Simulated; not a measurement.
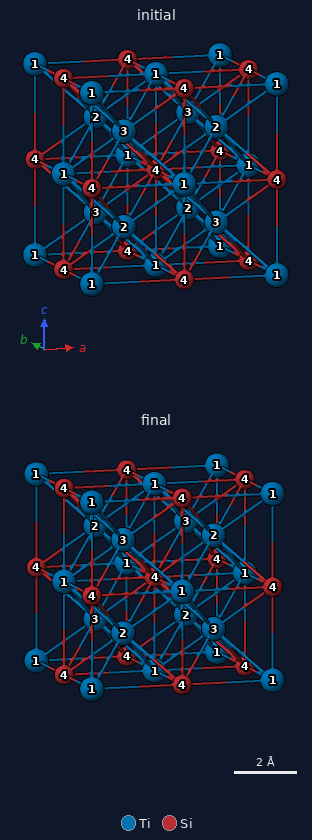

The structure of a crystal of Ti3Si (set up in Fm-3m) before (top) and after (bottom) a relaxation, at one scale.

Style: ball-and-stick. Shown: the conventional cell (4 times the calculation's cell), slightly off an axis. Lengths and directions refer to the drawn axes.

The run lets cell and atoms move.

Method: Kohn-Sham DFT of a periodic cell, PBEsol, built-in PAW.

The input:
```yaml
crystal:
  lattice:
    - [0.0, 3.144356, 3.144356]
    - [3.144356, 0.0, 3.144356]
    - [3.144356, 3.144356, 0.0]
  atoms:
    - { symbol: Ti, position: [0.0, 0.0, 0.0] }
    - { symbol: Ti, position: [0.25, 0.25, 0.25] }
    - { symbol: Ti, position: [0.75, 0.75, 0.75] }
    - { symbol: Si, position: [0.5, 0.5, 0.5] }
hamiltonian:
  xc: pbesol
  pseudopotentials: { kind: paw }
kpoints:
  mp_grid: { grid: [7, 7, 7] }
scf:
  occupations: { method: fermi_dirac, width: 0.05 }
output:
  forces: true
  stress: true
  eigenvalues: true
relax:
  f_tol: 0.01
  max_steps: 40
  cell: { stress_tol: 0.05, p_target: 5.0 }
```

Run as
```bash
dft run input.yaml --threads 2 --pin off --max-ram 5632MiB --backend cpu --events-out ev --progress --plain --runs-dir out
```

Question: Summarise the run.

Answer: The energy falls by 1.8 meV per atom in 4 accepted moves (5 points after the start). With the target pressure of 5 GPa, the enthalpy E + pV changes by −34.9 meV per atom. All forces vanish by symmetry, so only the cell relaxes. Pressure: −4.97 GPa at the start and 5.01 GPa at the end. The SCF was repeated once at an unchanged geometry on a basis and grid sized afresh for the cell, which shifted the energy by 0.1 meV per atom at most. The atoms keep their places relative to the cell (all moves are under 0.005 Å). Cell: a = b = c 6.289 → 6.142 Å (−2.3 %). Volume −6.8 %. Among the contacts that change: Ti1–Si4 3.144 → 3.071 Å, Ti2–Ti3 3.144 → 3.071 Å, Ti1–Ti2 2.723 → 2.660 Å, Ti2–Si4 2.723 → 2.660 Å. The space group stays Fm-3m (No. 225). Cost: 3.9 s on 2 threads of Intel(R) Xeon(R) 6975P-C (Granite Rapids), with other jobs on the host, peak memory 0.42 GiB.
